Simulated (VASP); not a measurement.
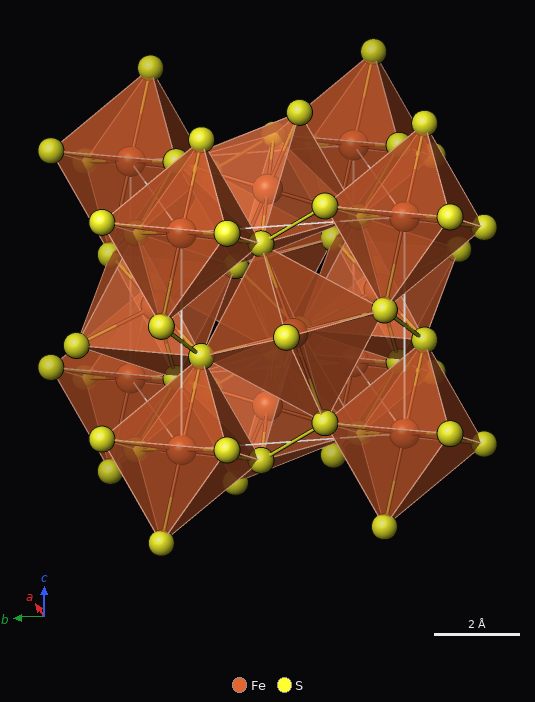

Figure 1. The structure as given in the input (polyhedral view of the cell of the calculation, seen at an oblique angle; polyhedra are completed across the faces of the cell).

## Band-structure run, with input and output: FeS2 (part 1 of 3)

System: FeS2 (Pa-3, 12 atoms in the cell).
Method: Kohn-Sham DFT of a periodic cell, PBE, VASP PAW PBE potentials, recommended, spin-polarised (VASP 6.6.1).

The structure derives from an entry of the Crystallography Open Database.

### INCAR
```
SYSTEM = FeS2
  PREC = Accurate
  ENCUT = 520
  EDIFF = 1E-6
  ISMEAR = 0
  SIGMA = 0.03
  LREAL = .FALSE.
  LASPH = .TRUE.
  NELM = 150
  ALGO = Normal
  ISIF = 2
  LWAVE = .FALSE.
  LCHARG = .FALSE.
  ISPIN = 2
  MAGMOM = 4 4 4 4 0 0 0 0 0 0 0 0
  LORBIT = 11
  LMAXMIX = 4
  GGA = PE
  NBANDS = 56
  AMIX = 0.2
  BMIX = 1E-4
  AMIX_MAG = 0.8
  BMIX_MAG = 1E-4
  KPAR = 4
```

### KPOINTS
```
Automatic mesh
0
G
  6 6 6
  0 0 0
```

### KPOINTS_OPT
```
explicit points
91
Reciprocal
 0.0000000000  0.0000000000  0.0000000000 1
 0.0000000000  0.0357142857  0.0000000000 1
 0.0000000000  0.0714285714  0.0000000000 1
 0.0000000000  0.1071428571  0.0000000000 1
 0.0000000000  0.1428571429  0.0000000000 1
 0.0000000000  0.1785714286  0.0000000000 1
 0.0000000000  0.2142857143  0.0000000000 1
 0.0000000000  0.2500000000  0.0000000000 1
 0.0000000000  0.2857142857  0.0000000000 1
 0.0000000000  0.3214285714  0.0000000000 1
 0.0000000000  0.3571428571  0.0000000000 1
 0.0000000000  0.3928571429  0.0000000000 1
 0.0000000000  0.4285714286  0.0000000000 1
 0.0000000000  0.4642857143  0.0000000000 1
 0.0000000000  0.5000000000  0.0000000000 1
 0.0000000000  0.5000000000  0.0000000000 1
 0.0357142857  0.5000000000  0.0000000000 1
 0.0714285714  0.5000000000  0.0000000000 1
 0.1071428571  0.5000000000  0.0000000000 1
 0.1428571429  0.5000000000  0.0000000000 1
 0.1785714286  0.5000000000  0.0000000000 1
 0.2142857143  0.5000000000  0.0000000000 1
 0.2500000000  0.5000000000  0.0000000000 1
 0.2857142857  0.5000000000  0.0000000000 1
 0.3214285714  0.5000000000  0.0000000000 1
 0.3571428571  0.5000000000  0.0000000000 1
 0.3928571429  0.5000000000  0.0000000000 1
 0.4285714286  0.5000000000  0.0000000000 1
 0.4642857143  0.5000000000  0.0000000000 1
 0.5000000000  0.5000000000  0.0000000000 1
 0.5000000000  0.5000000000  0.0000000000 1
 0.4642857143  0.4642857143  0.0000000000 1
 0.4285714286  0.4285714286  0.0000000000 1
 0.3928571429  0.3928571429  0.0000000000 1
 0.3571428571  0.3571428571  0.0000000000 1
 0.3214285714  0.3214285714  0.0000000000 1
 0.2857142857  0.2857142857  0.0000000000 1
 0.2500000000  0.2500000000  0.0000000000 1
 0.2142857143  0.2142857143  0.0000000000 1
 0.1785714286  0.1785714286  0.0000000000 1
 0.1428571429  0.1428571429  0.0000000000 1
 0.1071428571  0.1071428571  0.0000000000 1
 0.0714285714  0.0714285714  0.0000000000 1
 0.0357142857  0.0357142857  0.0000000000 1
 0.0000000000  0.0000000000  0.0000000000 1
 0.0000000000  0.0000000000  0.0000000000 1
 0.0357142857  0.0357142857  0.0357142857 1
 0.0714285714  0.0714285714  0.0714285714 1
 0.1071428571  0.1071428571  0.1071428571 1
 0.1428571429  0.1428571429  0.1428571429 1
 0.1785714286  0.1785714286  0.1785714286 1
 0.2142857143  0.2142857143  0.2142857143 1
 0.2500000000  0.2500000000  0.2500000000 1
 0.2857142857  0.2857142857  0.2857142857 1
 0.3214285714  0.3214285714  0.3214285714 1
 0.3571428571  0.3571428571  0.3571428571 1
 0.3928571429  0.3928571429  0.3928571429 1
 0.4285714286  0.4285714286  0.4285714286 1
 0.4642857143  0.4642857143  0.4642857143 1
 0.5000000000  0.5000000000  0.5000000000 1
 0.5000000000  0.5000000000  0.5000000000 1
 0.4642857143  0.5000000000  0.4642857143 1
 0.4285714286  0.5000000000  0.4285714286 1
 0.3928571429  0.5000000000  0.3928571429 1
 0.3571428571  0.5000000000  0.3571428571 1
 0.3214285714  0.5000000000  0.3214285714 1
 0.2857142857  0.5000000000  0.2857142857 1
 0.2500000000  0.5000000000  0.2500000000 1
 0.2142857143  0.5000000000  0.2142857143 1
 0.1785714286  0.5000000000  0.1785714286 1
 0.1428571429  0.5000000000  0.1428571429 1
 0.1071428571  0.5000000000  0.1071428571 1
 0.0714285714  0.5000000000  0.0714285714 1
 0.0357142857  0.5000000000  0.0357142857 1
 0.0000000000  0.5000000000  0.0000000000 1
 0.5000000000  0.5000000000  0.0000000000 1
 0.5000000000  0.5000000000  0.0357142857 1
 0.5000000000  0.5000000000  0.0714285714 1
 0.5000000000  0.5000000000  0.1071428571 1
 0.5000000000  0.5000000000  0.1428571429 1
 0.5000000000  0.5000000000  0.1785714286 1
 0.5000000000  0.5000000000  0.2142857143 1
 0.5000000000  0.5000000000  0.2500000000 1
 0.5000000000  0.5000000000  0.2857142857 1
 0.5000000000  0.5000000000  0.3214285714 1
 0.5000000000  0.5000000000  0.3571428571 1
 0.5000000000  0.5000000000  0.3928571429 1
 0.5000000000  0.5000000000  0.4285714286 1
 0.5000000000  0.5000000000  0.4642857143 1
 0.5000000000  0.5000000000  0.5000000000 1
 0.0000000000  0.0000000000  0.0000000000 1
```

### POSCAR
```
FeS2                                    
1.0
    5.4057548918      0.0000000000      0.0000000000
    0.0000000000      5.4057548918      0.0000000000
    0.0000000000      0.0000000000      5.4057548918
  Fe              S             
     4     8
Direct
     0.0000000000000000    0.0000000000000000    0.0000000000000000
     0.5000000000000000    0.0000000000000000    0.5000000000000000
     0.5000000000000000    0.5000000000000000    0.0000000000000000
     0.0000000000000000    0.5000000000000000    0.5000000000000000
     0.3832625542668424    0.3832625542668424    0.3832625542668424
     0.1167374457331576    0.6167374457331576    0.8832625542668424
     0.8832625542668424    0.1167374457331576    0.6167374457331576
     0.6167374457331576    0.8832625542668424    0.1167374457331576
     0.6167374457331576    0.6167374457331576    0.6167374457331576
     0.8832625542668424    0.3832625542668424    0.1167374457331576
     0.1167374457331576    0.8832625542668424    0.3832625542668424
     0.3832625542668424    0.1167374457331576    0.8832625542668424
```

Hardware: 4 threads of Intel Xeon (Granite Rapids), 64 GiB of memory available, shared host.

Run as:
```bash
cat potpaw_PBE.64/Fe/POTCAR potpaw_PBE.64/S/POTCAR > POTCAR
mpirun -np 4 vasp_std > vasp.out
```

### OSZICAR
```
N       E                     dE             d eps       ncg     rms          rms(c)
DAV:   1     0.783956420917E+03    0.78396E+03   -0.33746E+04  5376   0.151E+03
DAV:   2     0.378080335000E+02   -0.74615E+03   -0.70840E+03  5408   0.387E+02
DAV:   3    -0.662262043812E+02   -0.10403E+03   -0.95803E+02  6880   0.149E+02
DAV:   4    -0.734139624362E+02   -0.71878E+01   -0.70329E+01  7048   0.412E+01
DAV:   5    -0.736821487500E+02   -0.26819E+00   -0.26795E+00  7560   0.748E+00    0.485E+01
DAV:   6    -0.739901285416E+02   -0.30798E+00   -0.55686E+01  8072   0.772E+01    0.371E+01
DAV:   7    -0.706315368073E+02    0.33586E+01   -0.13839E+01  8112   0.540E+01    0.250E+01
DAV:   8    -0.722399462866E+02   -0.16084E+01   -0.43672E+00  8360   0.136E+01    0.123E+01
DAV:   9    -0.719708827227E+02    0.26906E+00   -0.79117E-01  8088   0.643E+00    0.886E+00
DAV:  10    -0.720893420453E+02   -0.11846E+00   -0.18227E-01  7648   0.373E+00    0.343E+00
DAV:  11    -0.721135598067E+02   -0.24218E-01   -0.47148E-02  7808   0.170E+00    0.112E+00
DAV:  12    -0.721191553513E+02   -0.55955E-02   -0.13331E-02  8216   0.841E-01    0.322E-01
DAV:  13    -0.721190945554E+02    0.60796E-04   -0.17715E-03  7776   0.289E-01    0.188E-01
DAV:  14    -0.721190613586E+02    0.33197E-04   -0.34614E-04  7104   0.129E-01    0.116E-01
DAV:  15    -0.721190965000E+02   -0.35141E-04   -0.11512E-04  8168   0.100E-01    0.452E-02
DAV:  16    -0.721190966211E+02   -0.12117E-06   -0.18463E-05  7720   0.305E-02    0.302E-02
DAV:  17    -0.721190950163E+02    0.16048E-05   -0.32867E-06  4904   0.130E-02    0.178E-02
DAV:  18    -0.721190950828E+02   -0.66457E-07   -0.10532E-06  3800   0.628E-03
   1 F= -.72119095E+02 E0= -.72119095E+02  d E =-.176600E-13  mag=     0.0013
       N       E                     dE             ncg
DAV:   1     0.250550384209E+05    0.96872E+03     5376
DAV:   2     0.775709096262E+04   -0.17298E+05     5408
DAV:   3     0.551184093986E+04   -0.22453E+04     6592
DAV:   4     0.537405204016E+04   -0.13779E+03     6544
DAV:   5     0.536794931912E+04   -0.61027E+01     7328
DAV:   6     0.536777436958E+04   -0.17495E+00     6824
DAV:   7     0.536776810512E+04   -0.62645E-02     7680
DAV:   8     0.536776790266E+04   -0.20246E-03     6768
DAV:   9     0.536776789286E+04   -0.98080E-05     4872
DAV:  10     0.536776789244E+04   -0.41728E-06     4104
       N       E                     dE             ncg
DAV:   1     0.250192922589E+05   -0.36226E+04     5376
DAV:   2     0.778752679106E+04   -0.17232E+05     5416
DAV:   3     0.553381003007E+04   -0.22537E+04     6600
DAV:   4     0.539589327221E+04   -0.13792E+03     6512
DAV:   5     0.538978456823E+04   -0.61087E+01     7464
DAV:   6     0.538963799469E+04   -0.14657E+00     6752
DAV:   7     0.538963201921E+04   -0.59755E-02     7680
DAV:   8     0.538963179556E+04   -0.22365E-03     6608
DAV:   9     0.538963178198E+04   -0.13581E-04     4920
DAV:  10     0.538963178139E+04   -0.59050E-06     4104
       N       E                     dE             ncg
DAV:   1     0.251831289738E+05   -0.17912E+05     5384
DAV:   2     0.793569537517E+04   -0.17247E+05     5448
DAV:   3     0.558447919041E+04   -0.23512E+04     6560
DAV:   4     0.543200592023E+04   -0.15247E+03     6512
DAV:   5     0.542501585192E+04   -0.69901E+01     7536
DAV:   6     0.542487518080E+04   -0.14067E+00     6592
DAV:   7     0.542486842859E+04   -0.67522E-02     7768
DAV:   8     0.542486819114E+04   -0.23744E-03     6600
DAV:   9     0.542486817776E+04   -0.13386E-04     4760
DAV:  10     0.542486817720E+04   -0.55706E-06     3928
       N       E                     dE             ncg
DAV:   1     0.286760161660E+05   -0.16445E+05     4256
DAV:   2     0.150465813686E+05   -0.13629E+05     4304
DAV:   3     0.131756670686E+05   -0.18709E+04     5200
DAV:   4     0.130557255798E+05   -0.11994E+03     5120
DAV:   5     0.130500667199E+05   -0.56589E+01     5872
DAV:   6     0.130499225423E+05   -0.14418E+00     5264
DAV:   7     0.130499171901E+05   -0.53521E-02     6144
DAV:   8     0.130499170361E+05   -0.15404E-03     5248
DAV:   9     0.130499170258E+05   -0.10323E-04     3752
DAV:  10     0.130499170255E+05   -0.25334E-06     3048
```

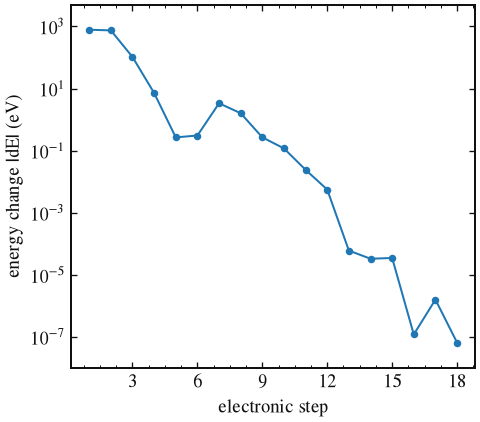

Figure 2. Convergence of the self-consistent field: energy change |dE| against the electronic step. It takes 18 electronic steps. The density is held fixed in the first few steps, and dE rises again when its update begins.

### Parts of OUTCAR
```
SYSTEM = FeS2
   PREC = Accurate
   ENCUT = 520
   EDIFF = 1E-6
   ISMEAR = 0
   LREAL = .FALSE.
   LASPH = .TRUE.
   NELM = 150
   ISIF = 2
   ISPIN = 2
   LORBIT = 11
   GGA = PE
   AMIX = 0.2
   AMIX_MAG = 0.8

 ion  position               nearest neighbor table
   1  0.000  0.000  0.000-   6 2.26   7 2.26   8 2.26  10 2.26  11 2.26  12 2.26
   2  0.500  0.000  0.500-   5 2.26   7 2.26   8 2.26   9 2.26  11 2.26  12 2.26
   3  0.500  0.500  0.000-   5 2.26   6 2.26   8 2.26   9 2.26  10 2.26  12 2.26
   4  0.000  0.500  0.500-   5 2.26   6 2.26   7 2.26   9 2.26  10 2.26  11 2.26
   5  0.383  0.383  0.383-   9 2.19   3 2.26   4 2.26   2 2.26
   6  0.117  0.617  0.883-  10 2.19   3 2.26   4 2.26   1 2.26
   7  0.883  0.117  0.617-  11 2.19   2 2.26   4 2.26   1 2.26
   8  0.617  0.883  0.117-  12 2.19   2 2.26   3 2.26   1 2.26
   9  0.617  0.617  0.617-   5 2.19   3 2.26   4 2.26   2 2.26
  10  0.883  0.383  0.117-   6 2.19   3 2.26   4 2.26   1 2.26
  11  0.117  0.883  0.383-   7 2.19   2 2.26   4 2.26   1 2.26
  12  0.383  0.117  0.883-   8 2.19   2 2.26   3 2.26   1 2.26

  LATTYP: Found a simple cubic cell.
 ALAT       =     5.4057548918

  Lattice vectors:

 A1 = (   5.4057548918,   0.0000000000,   0.0000000000)
 A2 = (   0.0000000000,   5.4057548918,   0.0000000000)
 A3 = (   0.0000000000,   0.0000000000,   5.4057548918)

Analysis of symmetry for initial positions (statically):
=====================================================================
 Subroutine PRICEL returns:
 Original cell was already a primitive cell.

 Routine SETGRP: Setting up the symmetry group for a
 simple cubic supercell.

 Subroutine GETGRP returns: Found 24 space group operations
 (whereof  6 operations were pure point group operations)
 out of a pool of 48 trial point group operations.

The static configuration has the point symmetry S_6 .
 The point group associated with its full space group is T_h .

Analysis of symmetry for dynamics (positions and initial velocities):
=====================================================================
 Subroutine PRICEL returns:
 Original cell was already a primitive cell.

 Routine SETGRP: Setting up the symmetry group for a
 simple cubic supercell.

 Subroutine GETGRP returns: Found 24 space group operations
 (whereof  6 operations were pure point group operations)
 out of a pool of 48 trial point group operations.

The dynamic configuration has the point symmetry S_6 .
 The point group associated with its full space group is T_h .

Analysis of structural, dynamic, and magnetic symmetry:
=====================================================================
 Subroutine PRICEL returns:
 Original cell was already a primitive cell.

 Routine SETGRP: Setting up the symmetry group for a
 simple cubic supercell.

 Subroutine GETGRP returns: Found 24 space group operations
 (whereof  6 operations were pure point group operations)
 out of a pool of 48 trial point group operations.

The overall configuration has the point symmetry S_6 .
 The point group associated with its full space group is T_h .

 Subroutine INISYM returns: Found 24 space group operations
 (whereof  6 operations are pure point group operations),
 and found     1 'primitive' translations

----------------------------------------------------------------------------------------

                                     Primitive cell

  volume of cell :     157.9680

  direct lattice vectors                    reciprocal lattice vectors
     5.405754892  0.000000000  0.000000000     0.184988040  0.000000000  0.000000000
     0.000000000  5.405754892  0.000000000     0.000000000  0.184988040  0.000000000
     0.000000000  0.000000000  5.405754892     0.000000000  0.000000000  0.184988040

  length of vectors
     5.405754892  5.405754892  5.405754892     0.184988040  0.184988040  0.184988040

  position of ions in fractional coordinates (direct lattice)
     0.000000000  0.000000000  0.000000000
     0.500000000  0.000000000  0.500000000
     0.500000000  0.500000000  0.000000000
     0.000000000  0.500000000  0.500000000
     0.383262554  0.383262554  0.383262554
     0.116737446  0.616737446  0.883262554
     0.883262554  0.116737446  0.616737446
     0.616737446  0.883262554  0.116737446
     0.616737446  0.616737446  0.616737446
     0.883262554  0.383262554  0.116737446
     0.116737446  0.883262554  0.383262554
     0.383262554  0.116737446  0.883262554

  ion indices of the primitive-cell ions
   primitive index   ion index
                 1           1
                 2           2
                 3           3
                 4           4
                 5           5
                 6           6
                 7           7
                 8           8
                 9           9
                10          10
                11          11
                12          12

----------------------------------------------------------------------------------------

 KPOINTS: Automatic mesh

Automatic generation of k-mesh.
 Grid dimensions read from file:
 generate k-points for:    6    6    6

 Generating k-lattice:

  Cartesian coordinates                     Fractional coordinates (reciprocal lattice)
     0.030831340  0.000000000  0.000000000     0.166666667  0.000000000  0.000000000
     0.000000000  0.030831340  0.000000000     0.000000000  0.166666667  0.000000000
     0.000000000  0.000000000  0.030831340     0.000000000  0.000000000  0.166666667

  Length of vectors
     0.030831340  0.030831340  0.030831340

  Shift w.r.t. Gamma in fractional coordinates (k-lattice)
     0.000000000  0.000000000  0.000000000

 Subroutine IBZKPT returns following result:
 ===========================================

 Found     24 irreducible k-points:
```

Cost: the PBE band structure behind this (12 atoms in its input) took 2.5 min of wall time on 4 MPI ranks of Intel Xeon 6975P-C (Granite Rapids). The machine was shared with other jobs.
